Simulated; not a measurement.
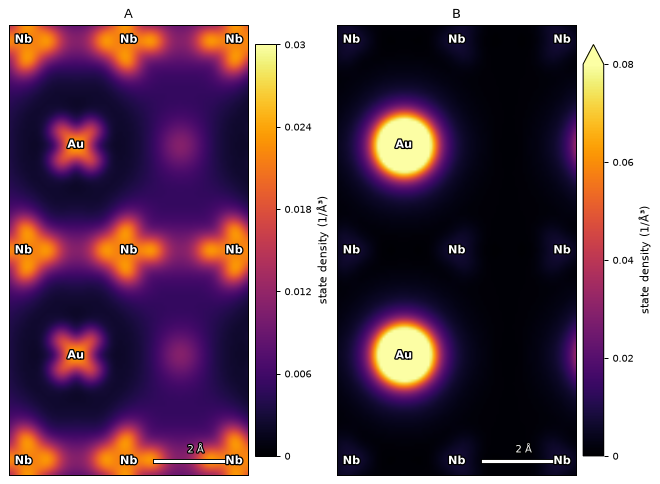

Nb₃Au: densities of the states in two energy windows, on the (010) plane of the conventional cell.

Space group Pm-3n; the calculation finds a residual pressure of about 2 GPa at this fixed cell. Spin-orbit coupling, left out here, splits and shifts the levels of such heavy elements, by tenths of an eV up to several eV.

All numbers below come from an electronic-structure code, DFT PBE, scalar-relativistic, plane waves, PAW.

Core electrons are frozen (PAW), so the fields are smoothed inside the atomic spheres.

```cif
data_structure
_symmetry_space_group_name_H-M 'P 1'
_symmetry_Int_Tables_number 1
_cell_length_a 5.2150
_cell_length_b 5.2150
_cell_length_c 5.2150
_cell_angle_alpha 90.000
_cell_angle_beta 90.000
_cell_angle_gamma 90.000
_cell_volume 141.83
loop_
_atom_site_label
_atom_site_type_symbol
_atom_site_fract_x
_atom_site_fract_y
_atom_site_fract_z
_atom_site_occupancy
Nb1 Nb 0.25000 0.00000 0.50000 1
Nb2 Nb 0.50000 0.75000 0.00000 1
Nb3 Nb 0.75000 0.00000 0.50000 1
Nb4 Nb 0.50000 0.25000 0.00000 1
Nb5 Nb 0.00000 0.50000 0.75000 1
Nb6 Nb 0.00000 0.50000 0.25000 1
Au1 Au 0.00000 0.00000 0.00000 1
Au2 Au 0.50000 0.50000 0.50000 1
```

**The windows, about the Fermi level, are −7.8 to −4.9 eV and −1.2 to 0.0 eV. Which panel shows which?**

Panel A: −1.2 to 0.0 eV, the filled states just under the Fermi level, mainly Nb 4d (85 %).
Panel B: −7.8 to −4.9 eV, a separate group of bands, mainly Au 5d (70 %) and Nb 4d (15 %).
The characters are Löwdin shares on a minimal set of atomic orbitals.

Cost of the run: 6.8 s on 2 threads of Intel(R) Xeon(R) 6975P-C (Granite Rapids), with other jobs on the host, peak memory 0.64 GiB.
